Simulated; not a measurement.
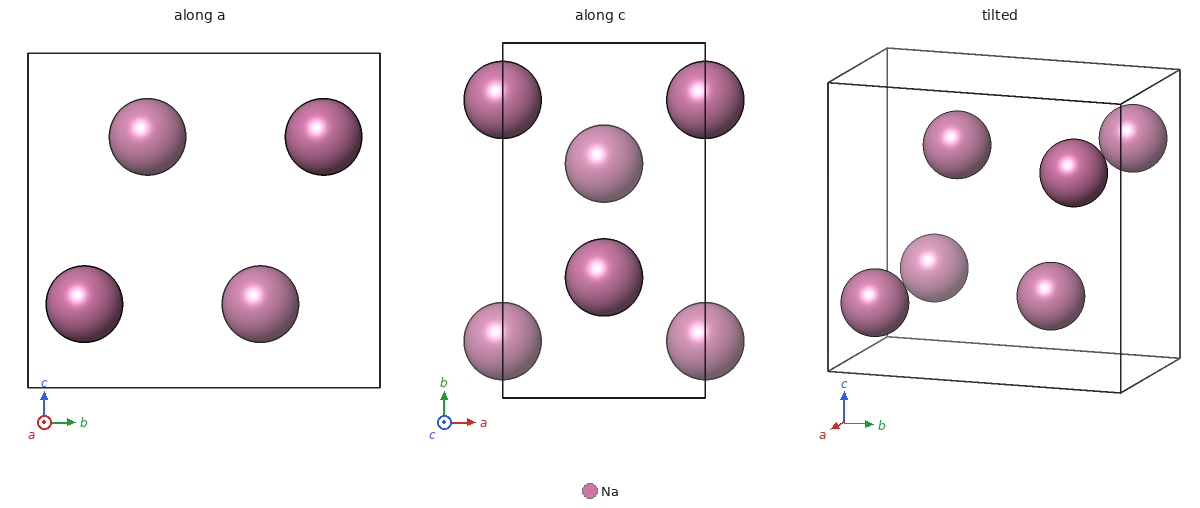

We look at a spheres-only model of the crystal along the a axis, along the c axis and slightly off an axis. The conventional unit cell is drawn as a box.

Cell dimensions are a = 4.37 Å, b = 7.66 Å, c = 7.28 Å, α = 90.00°, β = 90.00°, γ = 90.00°.

How many atoms are there in one cell?

4 (sodium), counting shared atoms by their share.

Identify the Bravais lattice.

Base-centred orthorhombic.

Determine the space group.

Cmcm (No. 63), with Na on 4c.

Origin of the cell: a structure listed in the Materials Project, with elements exchanged, so it need not be a known form of the compound. The cell was then strained or its atoms displaced on purpose. A calculation with the program used it as input.

Timing: the PBE single point behind this (2 atoms in its input) took 9.2 s (wall time) on one thread (processor not recorded). The program was a development build.
